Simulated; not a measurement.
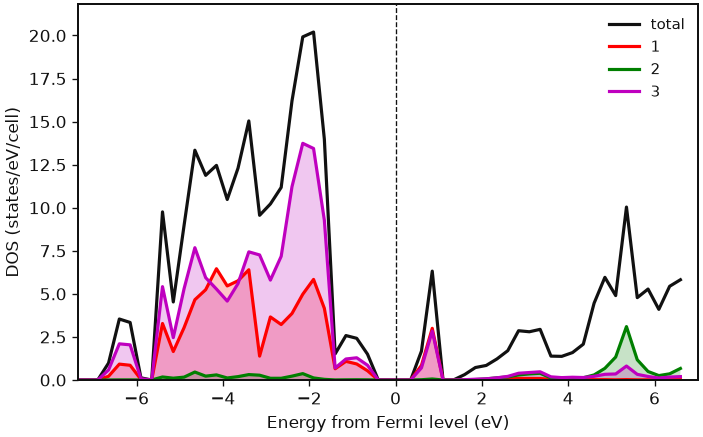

Density of states. Energies are counted from the Fermi level. The partial curves are projected on Löwdin-orthogonalised atomic shells; they sum to less than the total at higher energies, where shells without a projector contribute.

Structure: Sr₂CuO₃, space group Immm, 12 atoms in the cell, a database entry, rescaled.

Computed with an electronic-structure code: DFT with r2SCAN, PAW plane waves, spin-polarised, 5×5×5 k mesh, Fermi-Dirac smearing of 0.028 eV.

### Assign each number in the legend. The candidates: Cu 3d, O 2p, Sr 5s.

1 is Cu 3d; 2 is Sr 5s; 3 is O 2p.

### Is there a gap at the Fermi level, and how wide?

There is a gap; over the k points computed it is 1.19 eV.

Cost: the run behind this (12 atoms in its input) took 3.8 min of wall time on 2 threads (processor not recorded). The program was a development build.
